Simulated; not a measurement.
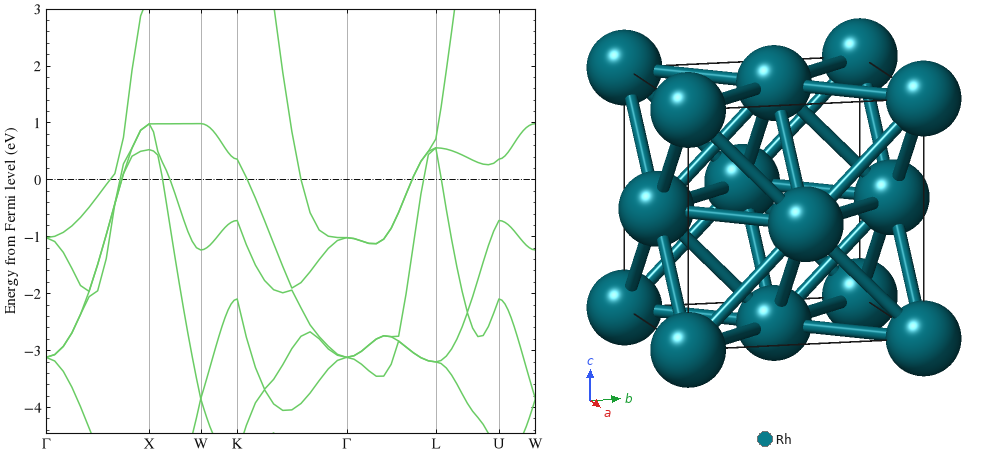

Band structure, beside the structure. Energies are counted from the Fermi level. The path runs straight from each named point to the next.

The material is fcc Rh, space group Fm-3m, 1 atom in the primitive cell; cubic a = 3.796 Å.

Method: PBE, all-electron LAPW, no spin polarisation, no spin-orbit coupling, 12×12×12 k mesh, Fermi-Dirac smearing of 0.05 eV.

Question: Does this material conduct, going by its bands?

Answer: A metal: 4 bands cross the Fermi level along this path.

Question: On which lines of the path do bands cross the Fermi level?

Answer: Bands cross the Fermi level on Γ–X, X–W, K–Γ, Γ–L and L–U, and not on W–K and U–W.

The cell is at 7 GPa in this functional. Bands are joined in order of energy, so crossings between the computed points show as kinks or gaps.

Time and hardware: the PBE band structure behind this took 8.4 s (wall time) on one thread of Arm Neoverse V1, with a peak memory of 0.25 GiB. The host was shared with other jobs. The program was a development build.
